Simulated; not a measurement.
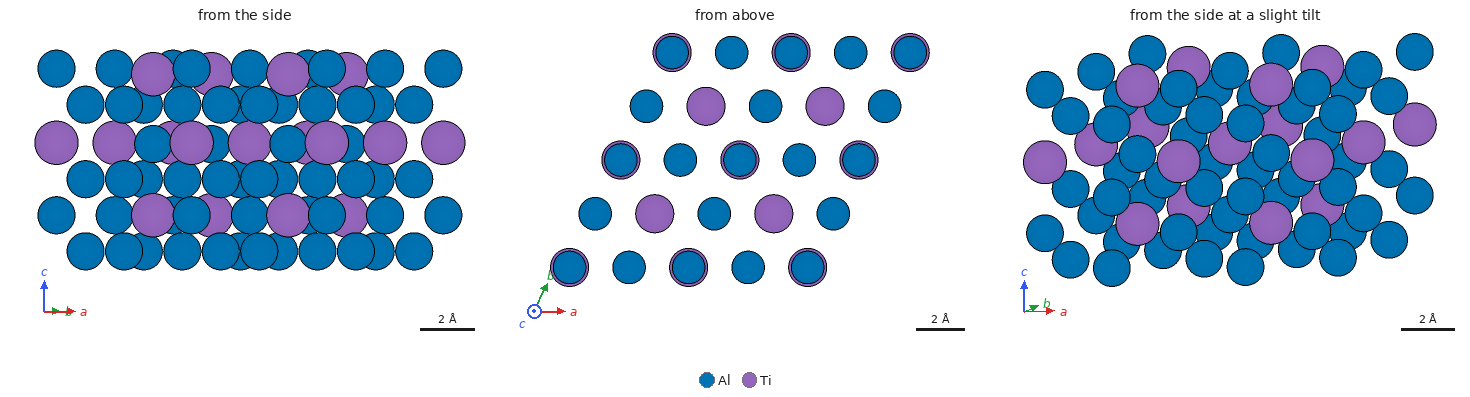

A spheres-only picture of a periodic slab, seen from the side, from above and from the side at a slight tilt. The surface normal points up in side views; the vacuum is left out. 2×2 cells are drawn in the plane, with atoms at the edges repeated.

The cell holds 3 Ti, 9 Al. The slab was cut from bulk TiAl3 (I4/mmm).

Question: What is exposed at the top and at the bottom?

Answer: The top face ends in Al and Ti, the bottom face in Al. The faces differ, so the slab can carry a dipole.

Question: What is the thickness of the slab?

Answer: About 7 Å from the lowest to the highest atom.

Question: What layers make up the slab, from top to bottom?

Answer: Six planes: TiAl / Al / TiAl / Al / TiAl / Al.

Question: On which plane does the slab lie?

Answer: (1 1 0).

Level of theory and settings: DFT PBEsol, scalar-relativistic, plane waves, PAW, an energy cutoff of 420 eV, k-points on a 6×6×1 grid, Gaussian smearing of 0.1 eV, no spin polarisation.

Question: What is the work function on either side?

Answer: 4.24 eV at the top and 4.17 eV at the bottom.

It goes back to a structure based on an entry of the Materials Project, from which, or from its relaxed cell, a slab was cut. The atoms were relaxed in a fixed cell with DFT PBEsol, scalar-relativistic, plane waves, PAW, but for six held in place.

Some atoms or directions were held in place while the rest relaxed, and force components of up to 0.8 eV/Å remain.

Cost: a run of the PBEsol relaxation behind this (12 atoms in its input) needed 89 s on 2 threads of Intel Xeon at 2.7 GHz, with a peak memory of 0.89 GiB. Command: `dft run input.yaml --threads 2 --pin off --max-ram 5120MiB --backend cpu --events-out ev --progress --plain --runs-dir out`. The host was shared, so the time is rough. The program was a development build.
